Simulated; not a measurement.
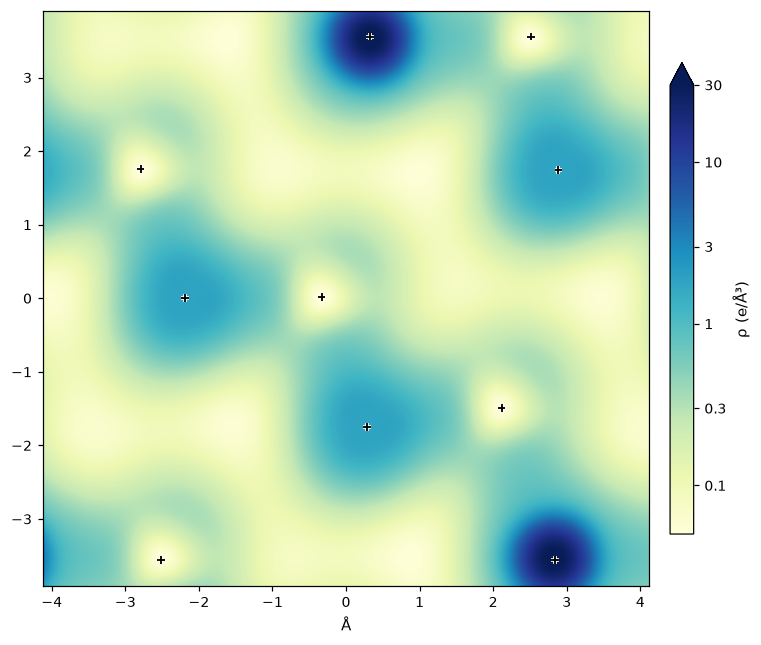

The valence electron density on a plane through atoms (crosses mark nuclei in the plane).

The calculation used DFT PBEsol, scalar-relativistic, plane waves, PAW.

Candidates:
A. Si₁₆AsC₁₅ (cell charge +1, with a compensating background) (cell with a defect), a = 7.55 Å, b = 7.55 Å, c = 7.55 Å, α = 109.47°, β = 109.47°, γ = 109.47°. 
B. Si₁₆C₁₅N (cell with a defect), a = 7.55 Å, b = 7.55 Å, c = 7.55 Å, α = 109.47°, β = 109.47°, γ = 109.47°. Spin-polarised.
C. Si₁₆PC₁₅ (cell charge +1, with a compensating background) (cell with a defect), a = 7.55 Å, b = 7.55 Å, c = 7.55 Å, α = 109.47°, β = 109.47°, γ = 109.47°. 

**Which system is this?**

Candidate A: Si₁₆AsC₁₅ on the (010) plane of the calculation cell, which holds Si, As and C. Si–C (1.85 Å): the density is about 0.92 e/Å³ at the midpoint. Si–As (2.19 Å): ρ at the midpoint is about 0.79 e/Å³.

Run times: 3 timed runs behind this (PBEsol relaxation; inputs of 32 atoms) needed 4.8 to 12 s of wall time each, on 8 threads of AMD EPYC 7B13 (Zen 3). The hosts were shared, so the times are rough. The program was a development build.
